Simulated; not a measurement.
Hf$_{4}$Pb$_{4}$O$_{11}$ (cell charge +2, with a compensating background) (cell with a defect)

Input file:

```
crystal:
  lattice:
    - [-4.1188547107, 4.1188547107, 4.1188547107]
    - [4.1188547107, -4.1188547107, 4.1188547107]
    - [4.1188547107, 4.1188547107, -4.1188547107]
  atoms:
    - { symbol: Hf, position: [0.5, 0.5, 0.5] }
    - { symbol: Hf, position: [0.0, 0.0, 0.5] }
    - { symbol: Hf, position: [0.0, 0.5, 0.0] }
    - { symbol: Hf, position: [0.5, 0.0, 0.0] }
    - { symbol: Pb, position: [0.0, 0.5, 0.5] }
    - { symbol: Pb, position: [0.5, 0.0, 0.5] }
    - { symbol: Pb, position: [0.5, 0.5, 0.0] }
    - { symbol: Pb, position: [0.0, 0.0, 0.0] }
    - { symbol: O, position: [0.0, 0.25, 0.75] }
    - { symbol: O, position: [0.0, 0.75, 0.25] }
    - { symbol: O, position: [0.5, 0.25, 0.25] }
    - { symbol: O, position: [0.5, 0.75, 0.75] }
    - { symbol: O, position: [0.75, 0.0, 0.25] }
    - { symbol: O, position: [0.75, 0.5, 0.75] }
    - { symbol: O, position: [0.25, 0.0, 0.75] }
    - { symbol: O, position: [0.25, 0.25, 0.5] }
    - { symbol: O, position: [0.75, 0.75, 0.5] }
    - { symbol: O, position: [0.75, 0.25, 0.0] }
    - { symbol: O, position: [0.25, 0.75, 0.0] }
total_charge: 2
basis:
  ecutwfc: 420
kpoints:
  mp_grid: { grid: [4, 4, 4] }
hamiltonian:
  xc: pbesol
scf:
  occupations: { method: gaussian, width: 0.05 }
output:
  forces: true
  stress: true
  eigenvalues: true
  write_density: true
  write_potential: true
  elf: true
  volumetric_format: npy
relax:
  adjacent_minimum: "off"
  f_tol: 0.02
  max_steps: 50
```

Launched as:

```sh
dft run input.yaml --threads 4 --pin off --max-ram 9216MiB --backend cpu --events-out ev --progress --plain --runs-dir out
```

The fields are those of the relaxed geometry.

Theory: DFT PBEsol, scalar-relativistic, plane waves, PAW.

The density is the valence pseudo-density of a PAW calculation; it isn't the true density close to the nuclei.

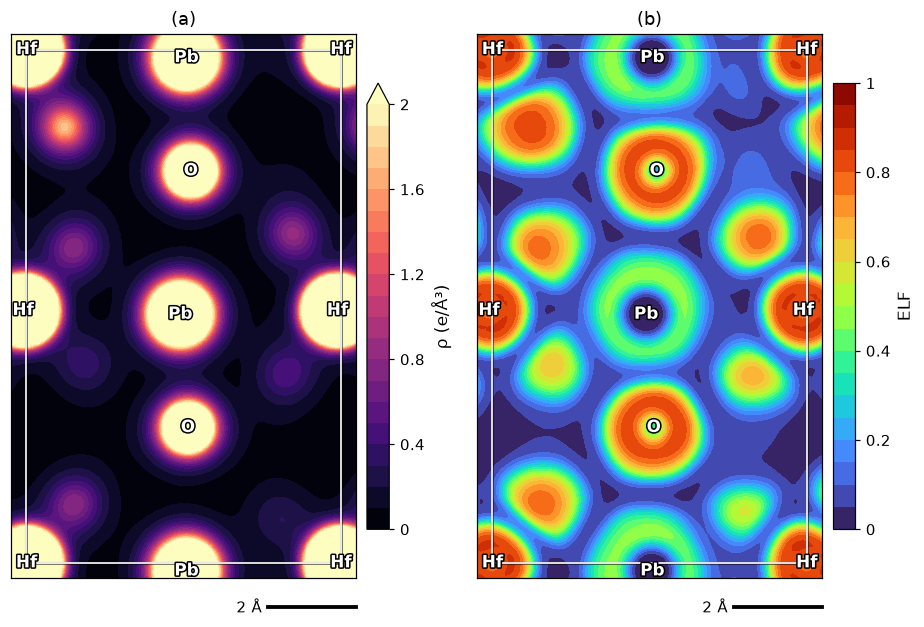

Figure 1. (a) valence electron density; (b) ELF on the (110) plane of the calculation cell.

**Interpret the plot.**

The plane passes through Hf, Pb and O nuclei.
Atoms just off the plane (O, 0.6 Å away) can leave unmarked features too.
Pb–O (2.58 Å): ρ at the midpoint is about 0.27 e/Å³; the ELF is about 0.15 at the midpoint (no shared electron pair shows on this line).
Between the atoms the lowest density in this plane is 0.03 e/Å³.
The features right at Hf lie inside the PAW spheres, where the map follows smoothed inner orbitals and isn't to be read closely.

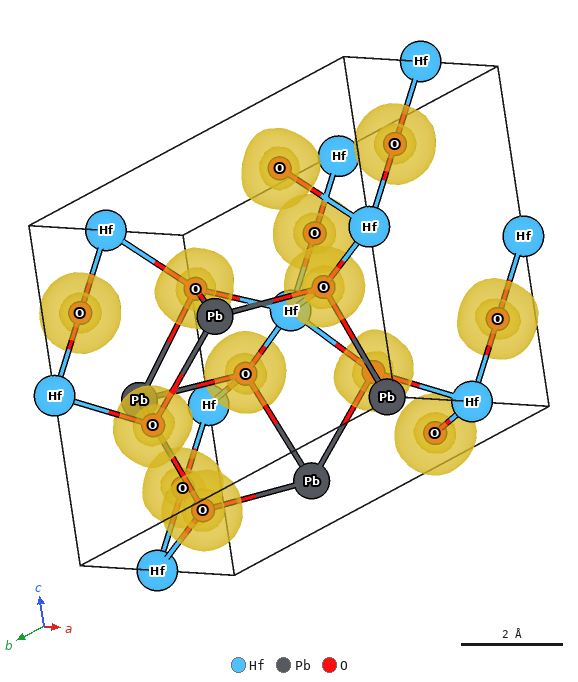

Figure 2. Isosurface of the ELF at 0.75 (yellow), seen at an oblique angle. Only the valence region is drawn (cores and ρ < 0.01 e/Å³ removed). Sticks mark near contacts.

**Describe the localisation domains.**

The surface consists of eleven regions wrapped around O (the valence shell of each), counted in one cell of 19 atoms. Regions shared between cells count once.


Hf–O (1.92 Å): the ELF peaks at about 0.80 in the valence shell of O, 0.6 Å from its nucleus, and drops to about 0.25 between the two atoms: no shared electron pair shows on this line.

**Does the calculation give a band gap?**

It is gapped, with a Kohn–Sham gap of 1.5 eV at the computed k-points (the band edges may lie off the mesh, which would make the gap smaller).

Run time: the PBEsol relaxation behind this (19 atoms in its input) took 59 s of wall time on 4 threads of AMD EPYC 9R45 (Zen 5), with a peak memory of 1.3 GiB. The host was shared with other jobs. The program was a development build.
